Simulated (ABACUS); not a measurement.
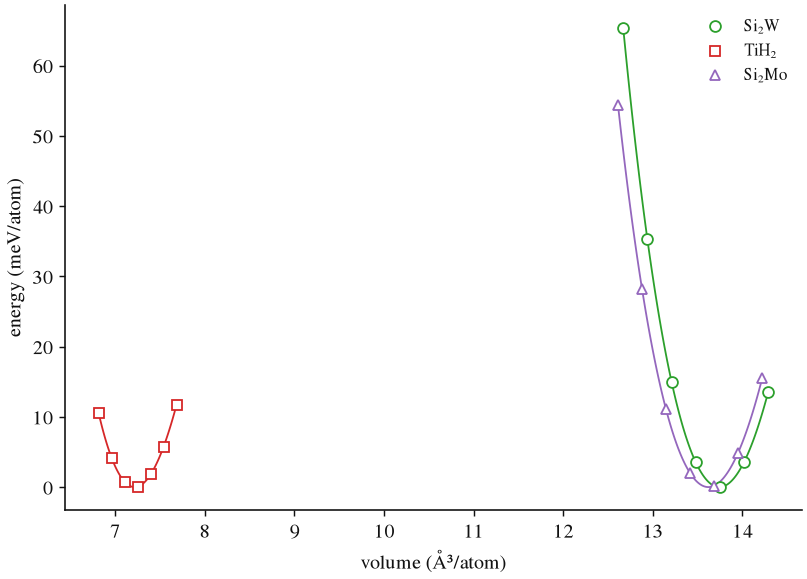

The figure shows the energy against volume, with one curve for each compound, for Si₂Mo, Si₂W and TiH₂ (all in space group I4/mmm (No. 139)).

How it was computed, with ABACUS 3.10.1: DFT in plane waves or numerical atomic orbitals with pseudopotentials, no spin polarisation; energies at scaled volumes of the given cell, shape and fractions fixed, counted from the fit's minimum, third-order Birch-Murnaghan fit. Level: PBE.

```
       setting                                value
        k mesh                             12×12×12
   occupations                          Fermi–Dirac
smearing width                              0.05 eV
    potentials  PseudoDojo NC SR 0.4.1 PBE standard
   wave cutoff                              1361 eV
density cutoff                              5442 eV
```

Question: Order the curves by fitted equilibrium volume, smallest first.

Answer: TiH₂ 7.218, Si₂Mo 13.620, Si₂W 13.743 Å³/atom.

Question: Order the curves by fitted bulk modulus, smallest first.

Answer: TiH₂ 137.4, Si₂Mo 202.8, Si₂W 215.7 GPa.

Note: home made orbitals; the atomic fractions, and in a volume scan the shape, are frozen while scaling, which makes layered, chain and framework solids too stiff.

Timing: 24 timed runs behind this (PBE equation of state; inputs of 3 atoms) took 7.1 s to 1.8 min of wall time each (median 14 s), on 4 MPI ranks of AMD EPYC 7B13 (Zen 3) or Intel Xeon at 2.6 GHz (Ice Lake). Launch command: `OMP_NUM_THREADS=1 mpirun -np 4 abacus > log`. The hosts were shared with other jobs.
